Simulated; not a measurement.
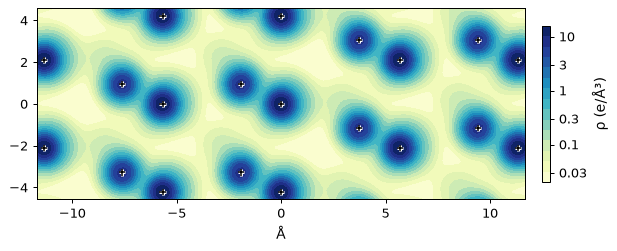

The valence electron density on a plane through atoms (crosses mark nuclei in the plane).

These are results of an electronic-structure code, DFT r2SCAN, scalar-relativistic, plane waves, PAW, not measurements.

Candidates:
A. SnO, a = 3.36 Å, b = 22.70 Å, c = 4.22 Å, α = 90.00°, β = 90.00°, γ = 90.00°. Space group Ama2; a cell that goes back to a database of computed crystals (as listed there, or changed since), not necessarily the ambient phase; not relaxed (largest force 1.2 eV/Å).
B. Te$_{2}$Mo, a = 3.56 Å, b = 3.56 Å, c = 17.52 Å, α = 90.00°, β = 90.00°, γ = 120.00°. Space group P-6m2; a cell that goes back to a database of computed crystals (as listed there, or changed since), not necessarily the ambient phase; computed without spin polarisation.

Which system is this?

Candidate A: SnO on the (100) plane of the conventional cell, which holds Sn and O. Sn–O (2.15 Å): the density is about 0.54 e/Å³ at the midpoint.

Run times: of two timed runs behind this (r2SCAN single point; inputs of 3 to 8 atoms), the shorter needed 19 s of wall time and the longer 39 s, on 1 to 2 threads of Intel Xeon 6975P-C (Granite Rapids) or virtual AMD Turin (Zen 5). The hosts were shared with other jobs. The program was a development build.
